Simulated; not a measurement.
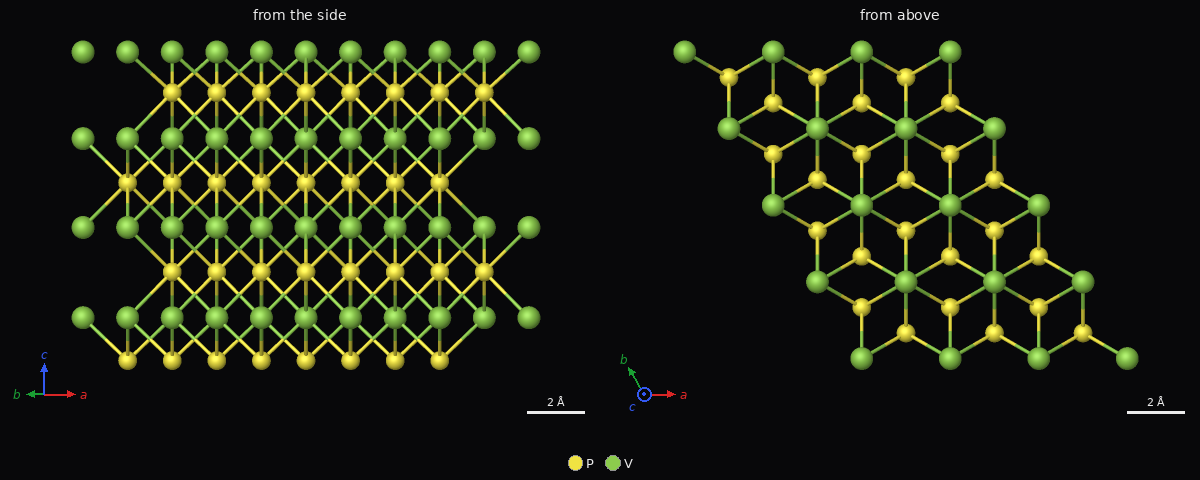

A ball-and-stick picture of a periodic slab, seen from the side and from above. The surface normal points up in side views; the vacuum is left out. 3×4 cells are drawn in the plane, with atoms at the edges repeated.

The cell holds 4 V, 4 P. The slab was cut from bulk VP (P6_3/mmc).

What is exposed at the top and at the bottom?

Answer. The top face ends in V, the bottom face in P. The faces differ, so the slab can carry a dipole.

What is its extent along the surface normal?

Answer. About 11 Å from the lowest to the highest atom.

What is the order of the atomic planes, starting from the top?

Answer. Eight planes: V / P / V / P / V / P / V / P.

On which plane does the slab lie?

Answer. (0 0 1).

Calculation details: DFT PBE, scalar-relativistic, plane waves, PAW; a kinetic-energy cutoff of 420 eV, Brillouin-zone sampling on a 12×12×1 mesh, Gaussian smearing of 0.1 eV, no spin polarisation.

Give the work function of each face.

Answer. 4.23 eV at the top and 5.41 eV at the bottom.

The structure was taken from a structure based on an entry of the Crystallography Open Database, from which, or from its relaxed cell, a slab was cut. The atoms were relaxed in a fixed cell with DFT PBE, scalar-relativistic, plane waves, PAW.

Timing: the PBE relaxation behind this (8 atoms in its input) needed 70 s (wall time) on one thread (processor not recorded). The program was a development build.
